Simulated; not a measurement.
System: zincblende GaP, space group F-43m, 2 atoms in the primitive cell.

```
Ga P
1.0
     0.00000    2.72525    2.72525
     2.72525    0.00000    2.72525
     2.72525    2.72525    0.00000
Ga P
1 1
Direct
  0.00000 0.00000 0.00000
  0.75000 0.75000 0.75000
```

Computed with an electronic-structure code: PBEsol, all-electron LAPW, inner shells corrected to Dirac's equation, no spin polarisation, no spin-orbit coupling, 8×8×8 k mesh.

What will the band structure and density of states look like? The path is Γ–X–W–K–Γ–L–U–W.

The material is gapped. The gap along this path is 1.47 eV and indirect, from the valence-band top at Γ to the conduction-band bottom between Γ and X; the smallest direct gap is 1.75 eV, at Γ. At X the lowest conduction band lies only 0.05 eV higher. Three bands meet at the valence-band top at Γ: it is triply degenerate (spin aside). The direct gaps are 4.35 eV at U, 4.23 eV at X and 4.35 eV at K.

Measured GaP has its conduction bottom near X; the order of its valleys hangs on the functional and the volume. LDA, GGA and most meta-GGA functionals understate gaps.

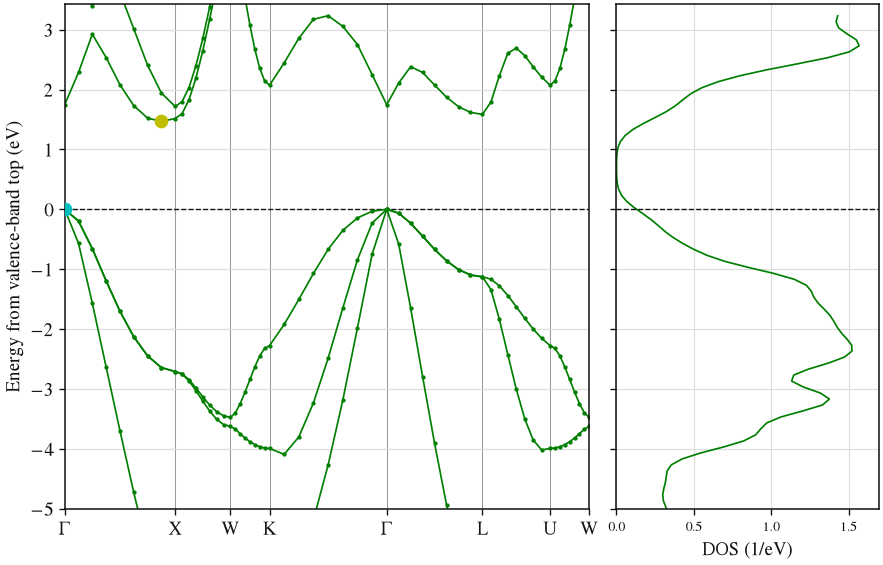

Band structure and density of states. Energies are counted from the top of the valence band. The path runs straight from each named point to the next. The DOS curve is built from the levels of the k mesh with Gaussians 0.55 eV wide, which also blur the band edges; ripples of that width can come from the mesh.

The PBEsol band structure behind this (2 atoms in its input) took 16 s of wall time on one thread of Arm Neoverse V1, with a peak memory of 0.26 GiB. Launch command: `dft run input.yaml --threads 1 --pin off --max-ram 3072MiB --backend cpu --events-out ev --progress --plain --runs-dir out`. The host was shared with other jobs. The program was a development build.
